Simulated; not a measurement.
```cif
data_structure
_symmetry_space_group_name_H-M 'P 1'
_symmetry_Int_Tables_number 1
_cell_length_a 7.3029
_cell_length_b 7.3029
_cell_length_c 7.3029
_cell_angle_alpha 109.471
_cell_angle_beta 109.471
_cell_angle_gamma 109.471
_cell_volume 299.82
loop_
_atom_site_label
_atom_site_type_symbol
_atom_site_fract_x
_atom_site_fract_y
_atom_site_fract_z
_atom_site_occupancy
Co1 Co 0.25000 0.50000 0.25000 1
Ni1 Ni 0.50038 0.50000 0.99962 1
Ni2 Ni 0.25000 0.75038 0.99962 1
Ni3 Ni 0.75000 0.50000 0.75000 1
Ni4 Ni 0.50038 0.75038 0.75077 1
Ni5 Ni 0.25000 0.00000 0.75000 1
Ni6 Ni 0.99962 0.50000 0.50038 1
Ni7 Ni 0.75077 0.75038 0.50038 1
Ni8 Ni 0.50038 0.00077 0.50038 1
Ni9 Ni 0.25000 0.24962 0.50038 1
Ni10 Ni 0.99962 0.75038 0.25000 1
Ni11 Ni 0.75000 0.00000 0.25000 1
Ni12 Ni 0.50038 0.24962 0.25000 1
Ni13 Ni 0.99962 0.99923 0.99962 1
Ni14 Ni 0.74923 0.24962 0.99962 1
Ni15 Ni 0.99962 0.24962 0.74923 1
O1 O 0.00271 0.50000 0.00271 1
O2 O 0.25000 0.50000 0.75000 1
O3 O 0.00000 0.75000 0.75000 1
O4 O 0.49729 0.50000 0.49729 1
O5 O 0.25000 0.74729 0.49729 1
O6 O 0.00000 0.00000 0.50000 1
O7 O 0.75000 0.50000 0.25000 1
O8 O 0.49729 0.74729 0.25000 1
O9 O 0.25000 0.00000 0.25000 1
O10 O 0.00271 0.25271 0.25000 1
O11 O 0.75000 0.75000 0.00000 1
O12 O 0.50000 0.00000 0.00000 1
O13 O 0.25000 0.25271 0.00271 1
O14 O 0.75000 0.00000 0.75000 1
O15 O 0.50000 0.25000 0.75000 1
O16 O 0.75000 0.25000 0.50000 1
```

The SCF solution may not be the lowest one; the program warned that another magnetic order may lie lower and a starting moment wasn't kept; spin-polarised.

All numbers below come from DFT PBE, scalar-relativistic, plane waves, PAW.

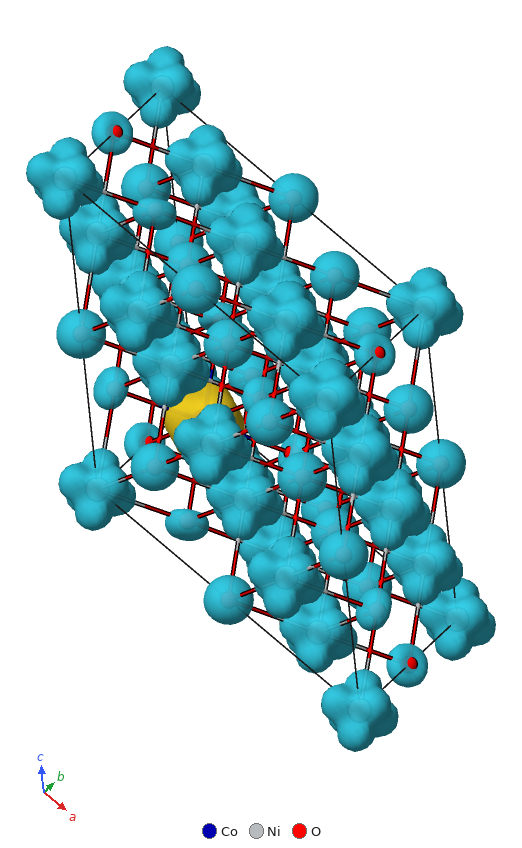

CoNi15O16 (cell with a defect). Isosurfaces of the spin density (up minus down) at +0.2 (yellow) and −0.2 e/Å³ (cyan), seen slightly off an axis. Sticks mark near contacts.

Core electrons are frozen (PAW), and the valence fields are smoothed inside the atomic spheres.

> Describe the spin distribution.

The spin density sits on Co: +2.3 μB; Ni: −1.5 μB (×15) in one cell of 32 atoms, with smaller moments on other sites: O (up to −0.31 μB): ferrimagnetic (opposed moments on unlike sites) in this solution. The cell of the calculation (32 atoms) carries 24.3 μB of net spin moment.

Cost: the PBE relaxation behind this (32 atoms in its input) needed 5.5 min on 4 threads of Arm Neoverse V1, with a peak memory of 2.8 GiB. Command: `dft run input.yaml --threads 4 --pin off --max-ram 10240MiB --backend cpu --events-out ev --progress --plain --runs-dir out`. The host was shared, and the program was a development build.
